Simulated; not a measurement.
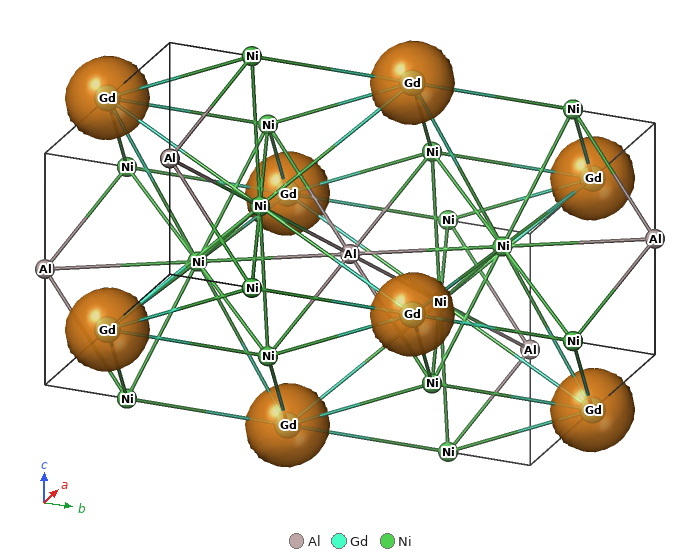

Figure 1: GdAlNi4. Isosurfaces of the spin density (up minus down) at +1.5 (orange) and −1.5 e/Å³ (purple), seen at an oblique angle. Sticks mark near contacts.

Space group Cmmm; a cell that goes back to a database of computed crystals (as listed there, or changed since), not necessarily the ambient phase; spin-polarised.

All numbers below come from an electronic-structure code, DFT r2SCAN, scalar-relativistic, plane waves, PAW.

The density is the valence pseudo-density of a PAW calculation; it isn't the true density close to the nuclei.

```cif
data_structure
_symmetry_space_group_name_H-M 'P 1'
_symmetry_Int_Tables_number 1
_cell_length_a 4.9986
_cell_length_b 8.3991
_cell_length_c 3.9862
_cell_angle_alpha 90.000
_cell_angle_beta 90.000
_cell_angle_gamma 90.000
_cell_volume 167.35
loop_
_atom_site_label
_atom_site_type_symbol
_atom_site_fract_x
_atom_site_fract_y
_atom_site_fract_z
_atom_site_occupancy
Al1 Al 0.00000 0.00000 0.50000 1
Al2 Al 0.50000 0.50000 0.50000 1
Gd1 Gd 0.00000 0.50000 0.00000 1
Gd2 Gd 0.50000 0.00000 0.00000 1
Ni1 Ni 0.00000 0.83103 0.00000 1
Ni2 Ni 0.50000 0.33103 0.00000 1
Ni3 Ni 0.00000 0.16897 0.00000 1
Ni4 Ni 0.50000 0.66897 0.00000 1
Ni5 Ni 0.25000 0.25000 0.50000 1
Ni6 Ni 0.75000 0.75000 0.50000 1
Ni7 Ni 0.25000 0.75000 0.50000 1
Ni8 Ni 0.75000 0.25000 0.50000 1
```

Where is the spin, and how is it ordered?

The largest spin moments sit on Gd: +7.0 μB (×2) in one cell of 12 atoms, with smaller moments on other sites: Ni (up to −0.07 μB): parallel main moments, as the calculation's own cell holds one site of this kind. The cell of the calculation (6 atoms) carries 7.1 μB of net spin moment. Only one sign reaches the isovalue.

Run time: the r2SCAN cell relaxation behind this (6 atoms in its input) took 2.5 min on 8 threads of Arm Neoverse V2, with a peak memory of 1.5 GiB. Command: `dft run input.yaml --threads 8 --pin off --max-ram 14336MiB --backend cpu --events-out ev --progress --plain --runs-dir out`. The host was shared with other jobs. The program was a development build.
